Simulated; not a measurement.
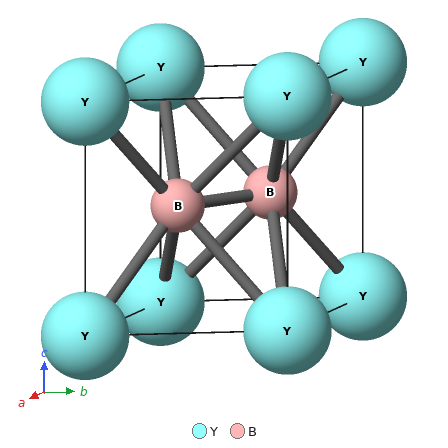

System: YB₂, space group P6/mmm (No. 191). The picture shows the conventional cell.

Starting cell:
```yaml
crystal:
  lattice:
    - [3.30420, 0.00000, 0.00000]
    - [-1.65210, 2.86150, 0.00000]
    - [0.00000, 0.00000, 3.84650]
  atoms:
    - { symbol: Y, position: [0.00000, 0.00000, 0.00000] }
    - { symbol: B, position: [0.33333, 0.66667, 0.50000] }
    - { symbol: B, position: [0.66667, 0.33333, 0.50000] }
```

Computed with an electronic-structure code: periodic Kohn-Sham DFT of a crystal at fixed atoms, scaled to the stated factor times the given cell; pressure positive in compression. Level: PBEsol.

method frozen-core PAW; relativity scalar; k mesh 11×11×9; occupations Fermi–Dirac; smearing width 0.03 eV; wave cutoff 420 eV; PAW set soft_2.

V(given) is 12.12 Å³/atom.

What does the calculation give for the pressure against V/V(given)? The V/V(given) takes the values 0.96, 0.99, 1.02, 1.06.

The pressure falls from 2.9 GPa at V/V(given) 0.96 to −12.2 GPa at 1.06, and changes sign near 0.98.

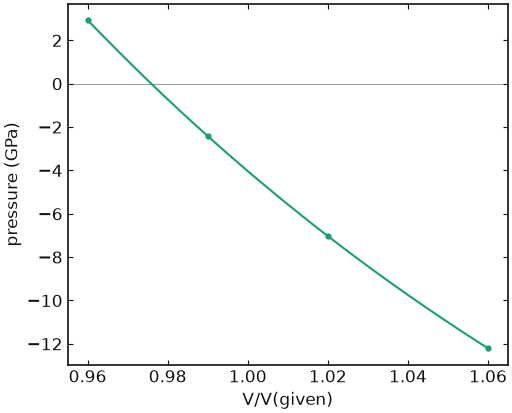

Caveats: PAW files made with PBE; no gap: field gradients move with the k mesh; the atomic fractions, and in a volume scan the shape, are frozen while scaling, which makes layered, chain and framework solids too stiff.

Timing: 4 timed runs behind this (inputs of 3 atoms) took 2.9 to 3.5 s of wall time each, on one thread of Arm Neoverse V2. Launch command: `dft run input.yaml --threads 1 --pin off --max-ram 4096MiB --backend cpu --events-out ev --progress --plain --runs-dir out`. The hosts were shared, so the times are rough. The program was a development build.
